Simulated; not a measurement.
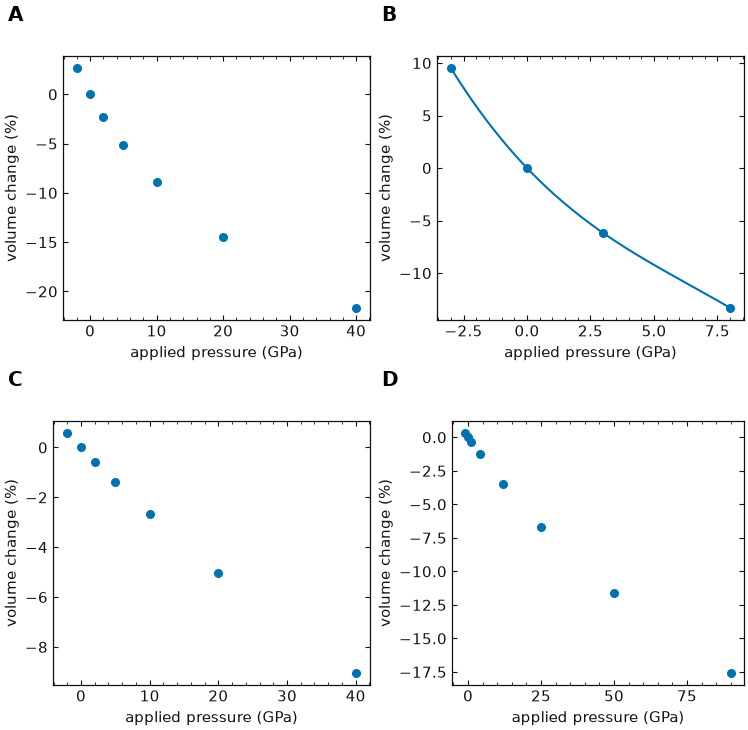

Each panel shows the volume change against applied pressure for one of these solids: BW₂, I4/mcm (No. 140), 12.1 Å³/atom; Cr₂B, I4/mcm (No. 140), 9.1 Å³/atom; Hg₄Pt, Im-3m (No. 229), 24.2 Å³/atom; SrZn₂, Imma (No. 74), 22.5 Å³/atom.

How it was computed, with an electronic-structure code: volume, enthalpy and cell of a crystal along a series of hydrostatic pressures at zero temperature, keeping its symmetry; changes are against the given cell; the k mesh follows the cell and the gap; plane waves with PAW datasets, Γ-centred k mesh; energies extrapolated to zero smearing. Level: PBEsol, no spin polarisation.

Question: Which panel belongs to which solid?

Answer: A is Hg₄Pt (volume change from −21.67 % to 2.67 %); B is SrZn₂ (volume change from −13.31 % to 9.52 %); C is BW₂ (volume change from −9.04 % to 0.58 %); D is Cr₂B (volume change from −17.57 % to 0.32 %).

For Cr₂B, limits of the calculation: far from the equilibrium volume; no spin polarisation, a magnetic state may lie lower.

Timing: 26 timed runs behind this (inputs of 5 to 6 atoms) needed 32 s to 8.9 min of wall time each (median 67 s), on 1 to 2 threads of various AMD EPYC and Arm Neoverse processors. The hosts were shared, and the program was a development build.
